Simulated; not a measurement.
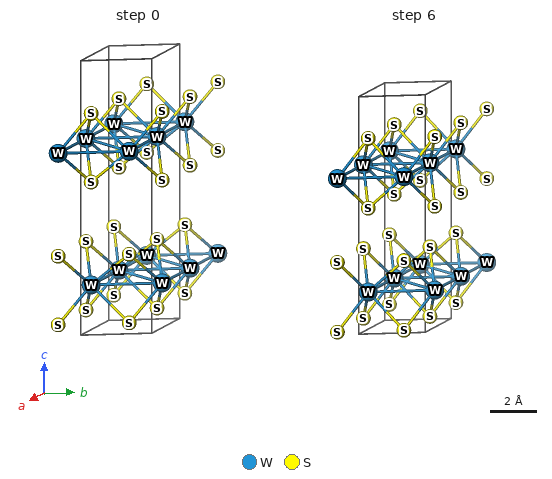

The structure of a crystal of WS2 (set up in P6_3/mmc) before (left) and after (right) a relaxation, at one scale.

A ball-and-stick model of the cell of the calculation, repeated 3 × 2 × 1 with one cell outlined, seen slightly off an axis.

The run lets cell and atoms move.

Method: Kohn-Sham DFT of a periodic cell, PBEsol, built-in PAW.

The input:
```yaml
crystal:
  lattice:
    - [3.18, 0.0, 0.0]
    - [-1.59, 2.753960784, 0.0]
    - [0.0, 0.0, 12.5]
  atoms:
    - { symbol: W, position: [0.6666666667, 0.3333333333, 0.75] }
    - { symbol: W, position: [0.3333333333, 0.6666666667, 0.25] }
    - { symbol: S, position: [0.6666666667, 0.3333333333, 0.375] }
    - { symbol: S, position: [0.3333333333, 0.6666666667, 0.875] }
    - { symbol: S, position: [0.6666666667, 0.3333333333, 0.125] }
    - { symbol: S, position: [0.3333333333, 0.6666666667, 0.625] }
hamiltonian:
  xc: pbesol
  pseudopotentials: { kind: paw }
kpoints:
  mp_grid: { grid: [10, 10, 3] }
scf:
  occupations: { method: fermi_dirac, width: 0.05 }
output:
  forces: true
  stress: true
  eigenvalues: true
relax:
  f_tol: 0.01
  max_steps: 40
  cell: { stress_tol: 0.05, p_target: 30.0 }
```

Run as
```bash
dft run input.yaml --threads 2 --pin off --max-ram 5632MiB --backend cpu --events-out ev --progress --plain --runs-dir out
```

> Describe what moved and what it gained.

The largest moves relative to the cell, 0.24 Å, are those of S atoms. W stays in place. Cell: a = b 3.180 → 2.974 Å (−6.5 %), c 12.500 → 10.818 Å (−13.5 %). Volume −24.3 %. Near-neighbour distances that change, for instance: S–S 3.624 → 2.817 Å, W–W 3.180 → 2.974 Å, S–W 2.411 → 2.339 Å. Among the angles between lasting bonds that change: W–S–W 82.5° → 79.0°. The space group stays P6_3/mmc (No. 194). After 5 accepted moves (6 points after the start) the energy has risen by 258 meV per atom. With the target pressure of 30 GPa, the enthalpy E + pV changes by −571 meV per atom. Largest force component: 0.15 eV/Å at the start, 0.00011 eV/Å at the end. The pressure goes from −2.71 to 29.98 GPa. At 1 point the geometry stayed and the basis and grid were re-selected for the new cell (energy shift of 0.5 meV per atom at most each time).

Limits of the set-up: without a dispersion correction the spacing of layers or molecules that only dispersion holds together is unreliable.

Time and hardware: the PBEsol cell relaxation behind this (6 atoms in its input) took 33 s of wall time on 2 threads of AMD EPYC (Zen 3), with a peak memory of 0.46 GiB. The host was shared, so the time is rough. The program was a development build.
